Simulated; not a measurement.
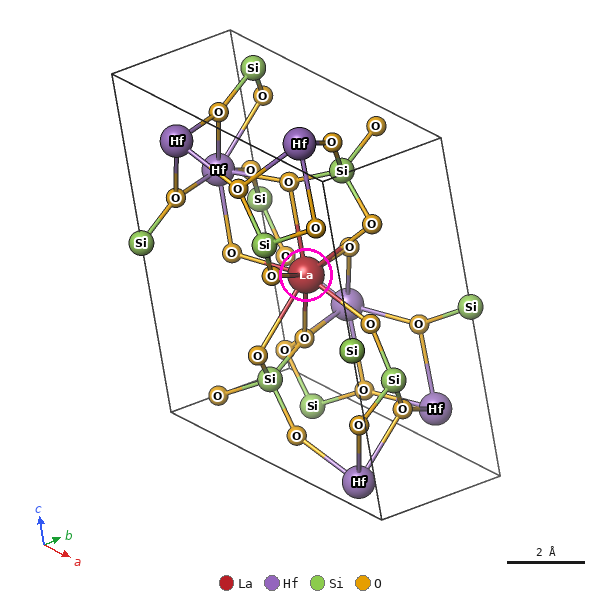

Drawn in the ball-and-stick manner and seen slightly off an axis. Thin lines show the supercell, with boundary atoms drawn in all their periodic places. The host is HfSiO₄, in a cell of 36 sites, and the cell carries a charge of -1. A ring marks the defect's site.

> Spot the defect.

Lanthanum on a hafnium site (a substitutional impurity). It is bonded to eight O at about 2.2 to 2.5 Å. Some metal-metal contacts may not be counted.

The atoms were relaxed in the host's cell with DFT PBE, scalar-relativistic, plane waves, PAW.

The PBE relaxation behind this (36 atoms in its input) took 21 s (wall time) on 8 threads of Arm Neoverse V2, with a peak memory of 1.7 GiB. The machine was shared, and the program was a development build.
